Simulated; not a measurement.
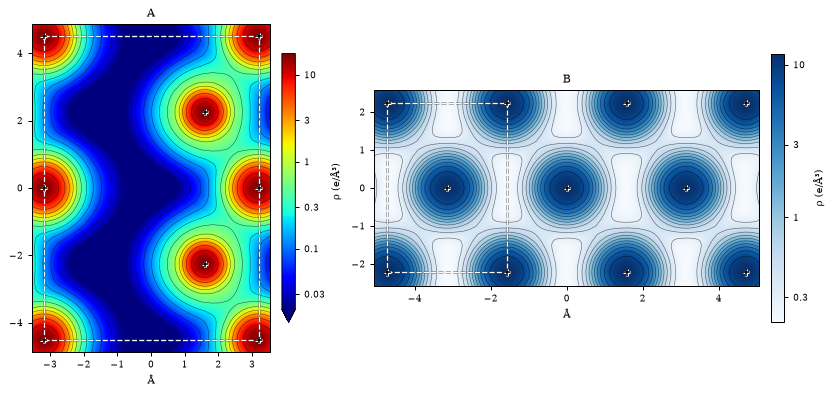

The valence charge density (pseudo) of 2 systems, each on a plane through atoms (crosses mark nuclei in the plane).

All numbers below come from Kohn-Sham DFT of a periodic cell, PBE0, built-in PAW.

System 1: Pt, the (011̄) plane of the conventional cell. Space group Im-3m; a cell that goes back to a database of computed crystals (as listed there, or changed since), not necessarily the ambient phase; computed pressure about −4 GPa in this cell.

System 2: HgTe, the (011) plane of the conventional cell. Space group F-43m; computed pressure about 4 GPa in this cell.

Question: Which map belongs to which system?

Answer: Panel A is system 2, HgTe: the plane holds Hg and Te. Hg–Te (2.77 Å): the density is about 0.41 e/Å³ at the midpoint. Panel B is system 1, Pt: the plane holds Pt. Pt–Pt (2.73 Å): ρ at the midpoint is about 0.4 e/Å³.

Timing: of two timed runs behind this (PBE0 single point), the shorter took 17 s of wall time and the longer 50 s, on 2 threads of Intel Xeon at 2.5 GHz (Skylake/Cascade Lake). The hosts were shared, so the times are rough. The program was a development build.
